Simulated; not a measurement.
System: Ga17SnN18 (cell with a defect).

```
CELL_PARAMETERS angstrom
4.77420 2.75639 -5.18520
0.00000 -5.51277 -5.18520
-4.77420 2.75639 -5.18520
ATOMIC_POSITIONS crystal
Sn 0.05558 0.38891 0.05558
Ga 0.05589 0.05236 0.39154
Ga 0.39154 0.38922 0.71902
Ga 0.71902 0.38922 0.39154
Ga 0.39154 0.05236 0.05589
Ga 0.05589 0.72487 0.71902
Ga 0.38947 0.72280 0.38947
Ga 0.72228 0.05561 0.72228
Ga 0.71902 0.72487 0.05589
Ga 0.77373 0.10706 0.11243
Ga 0.77750 0.77815 0.44482
Ga 0.11243 0.10706 0.77373
Ga 0.44482 0.11083 0.44482
Ga 0.11311 0.78394 0.11311
Ga 0.77373 0.44576 0.77373
Ga 0.11311 0.44644 0.45061
Ga 0.44482 0.77815 0.77750
Ga 0.45061 0.44644 0.11311
N 0.92129 0.25462 0.92129
N 0.92920 0.93156 0.26473
N 0.26473 0.26253 0.59823
N 0.59823 0.26253 0.26473
N 0.26473 0.93156 0.92920
N 0.92920 0.59806 0.59823
N 0.26339 0.59672 0.26339
N 0.59683 0.93016 0.59683
N 0.59823 0.59806 0.92920
N 0.98270 0.31604 0.33675
N 0.98508 0.98451 0.65118
N 0.33675 0.31604 0.98270
N 0.65118 0.31841 0.65118
N 0.31903 0.98578 0.31903
N 0.98270 0.67008 0.98270
N 0.31903 0.65236 0.65245
N 0.65118 0.98451 0.98508
N 0.65245 0.65236 0.31903
```

Spin-polarised.

All numbers below come from DFT PBEsol, scalar-relativistic, plane waves, PAW.

**Predict the valence pseudo-density and electron localisation function between the atoms.**

Ga–N (1.94 Å): ρ is about 0.75 e/Å³ halfway; the ELF peaks at about 0.85 in the valence shell of N, 0.7 Å from its nucleus, and is about 0.50 at the midpoint.
Sn–N (2.09 Å): ρ is about 0.71 e/Å³ halfway; the ELF peaks at about 0.85 in the valence shell of N, 0.7 Å from its nucleus, and is about 0.35 at the midpoint.
Ga–N (1.96 Å): ρ at the midpoint is about 0.73 e/Å³; the ELF peaks at about 0.85 in the valence shell of N, 0.7 Å from its nucleus, and is about 0.45 at the midpoint.

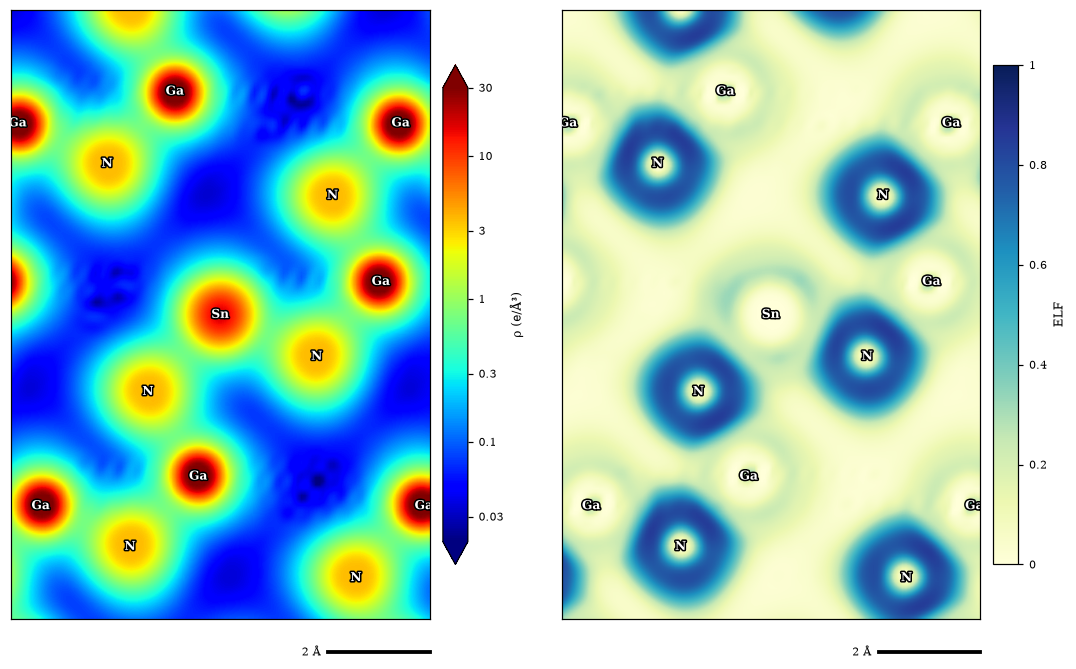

Computed valence pseudo-density and electron localisation function on the (101̄) plane of the calculation cell, in this order. 

In a PAW calculation such maps are meaningful between the atoms, not at the nuclei.

The PBEsol relaxation behind this (36 atoms in its input) needed 57 s on 8 threads of Arm Neoverse V2, with a peak memory of 1.8 GiB. The command was `dft run input.yaml --threads 8 --pin off --max-ram 16384MiB --backend cpu --events-out ev --progress --plain --runs-dir out`. The host was shared with other jobs. The program was a development build.
